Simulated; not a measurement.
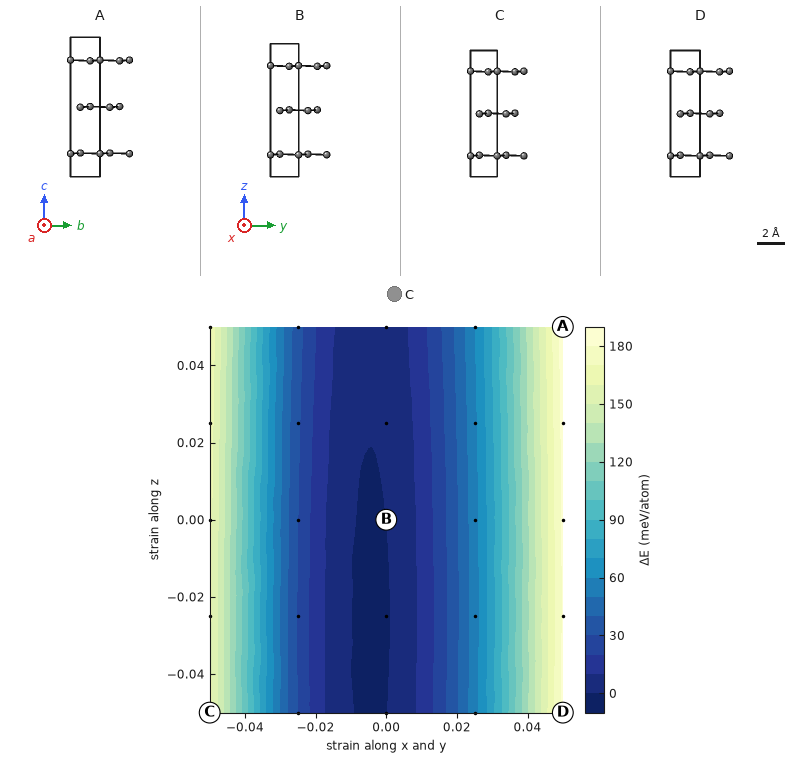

Crystalline C (R-3m): the cell is strained equally along x and y and separately along z, with the atoms kept at their fractional coordinates. x, y and z are the Cartesian axes of the input. The map is interpolated between the computed points (dots). The lettered frames are marked on it. A ball-and-stick model of the conventional cell (3 times the calculation's cell), repeated 2 × 2 × 1 with one cell outlined, seen along the a axis. Lengths and directions refer to the drawn axes.

These are results of DFT LDA, scalar-relativistic, plane waves, PAW, not measurements. Settings: plane-wave cutoff 420 eV; k-point mesh 12 × 12 × 12; occupations gaussian; smearing width 0.05 eV; no spin polarisation. Energies (free energies at the smearing named) are counted from the cell as listed in its source, which wasn't relaxed.

### What does the map show?

In pairs of (strain along x and y; strain along z): the lowest computed point lies at (0.000, −0.025) (−0.8 meV/atom), the highest at (0.050, 0.050) (185.0 meV/atom).  Over the ranges scanned the energy rises more along the first axis, the in-plane strain. The pressure runs from −38.0 GPa at (0.050, −0.050) to 52.0 GPa at (−0.050, −0.050). The frames lie at A (0.050, 0.050): 185.0 meV/atom, B (0.000, 0.000): 0.0 meV/atom, C (−0.050, −0.050): 162.1 meV/atom, D (0.050, −0.050): 182.1 meV/atom.

Limits of the set-up: layers or molecules are held without a dispersion correction, so any spacing between them is unreliable.

Run times: 25 of the runs behind this (LDA single point; inputs of 2 atoms) needed 1.6 to 9.3 s of wall time each (median 5.5 s), on one thread of Intel Xeon at 2.5 GHz (Skylake/Cascade Lake) or Intel Xeon at 2.7 GHz. Launch command: `dft run input.yaml --threads 1 --pin off --max-ram 2560MiB --backend cpu --events-out ev --progress --plain --runs-dir out`. The hosts were shared with other jobs. The program was a development build.
